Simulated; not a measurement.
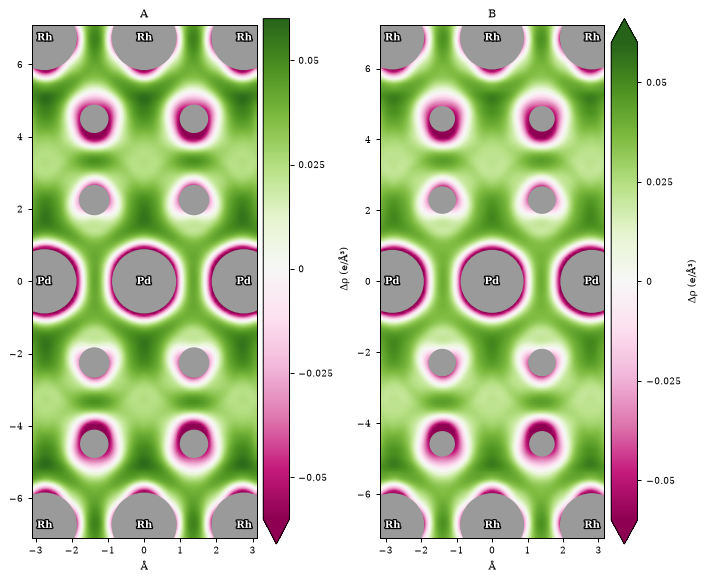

PdRh: deformation density on the (010) plane of the conventional cell at two volumes, with the same fractional coordinates and one colour scale. Grey discs cover the cores. Panel B has 106 % of the volume of panel A.

Space group R-3m. The cell comes from a database of computed structures, not from a measurement.

The calculation used DFT r2SCAN, scalar-relativistic, plane waves, PAW.

What changes between the database cell and the scaled one?

From A to B, Pd–Pd goes from 2.76 to 2.81 Å, and Δρ at its midpoint from +0.043 to +0.040 e/Å³.
- From A to B, Rh–Rh goes from 2.76 to 2.81 Å, and Δρ at its midpoint from +0.052 to +0.048 e/Å³.
- The pressure is −8 GPa in A and −17 GPa in B.
- The rearranged charge is 0.33 e an atom in A and 0.33 e in B.

Run times: 99 s (base cell) and 100 s (scaled cell), on 1 thread of Arm Neoverse V1, with other jobs on the host.
